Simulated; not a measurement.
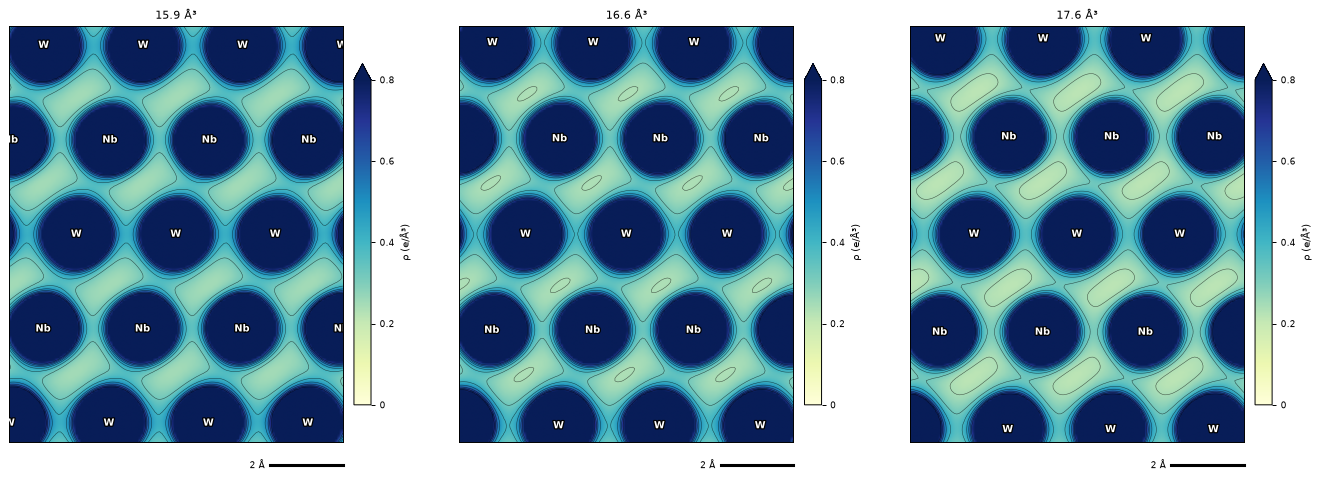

NbW. The valence charge density (pseudo) of cells scaled evenly to different volumes (given per atom above each panel), on the (011̄) plane of each (indices in the axes of the cell below), at one length scale and on one colour scale.

A structure from a database of computed crystals, not necessarily the ambient phase.

Computed with Kohn-Sham DFT of a periodic cell, PBEsol, built-in PAW.

The density is the valence pseudo-density of a PAW calculation; it isn't the true density close to the nuclei.

The largest cell:

```xyz
2
Lattice="1.6387 -2.3035 0.0000 1.6387 2.3035 0.0000 0.0000 0.0000 4.6590" Properties=species:S:1:pos:R:3 pbc="T T T"
W     1.6387    0.0000    2.3295
Nb    0.0000    0.0000    0.0000
```

| volume (Å³/atom) | Nb–Nb contact in the plane (Å) | ρ at its midpoint (e/Å³) | pressure (GPa) | 
| --- | --- | --- | --- |
| 15.90 | 2.733 | 0.353 | 8.9 | 
| 16.57 | 2.772 | 0.333 | −2.1 | 
| 16.91 | 2.790 | ? | ? | 
| 17.59 | 2.827 | 0.308 | −14.8 | 

What values belong in the row with question marks?

Answer. Over the known rows ln ρ falls by 1.45 per Å of Nb–Nb distance (a least-squares line), which gives 0.325 e/Å³ at 2.790 Å; the calculation gives 0.324 e/Å³. For the pressure, a straight line in volume between the neighbouring rows gives −6.3 GPa; the calculation gives −6.8, lower because pressure rises ever faster on compression.

Run times: 4 timed runs behind this (PBEsol single point; inputs of 2 atoms) took 3.7 to 4.8 s of wall time each, on one thread of Intel Xeon at 2.3 GHz. Launch command: `dft run input.yaml --threads 1 --pin off --max-ram 3584MiB --backend cpu --events-out ev --progress --plain --runs-dir out`. The hosts were shared with other jobs. The program was a development build.
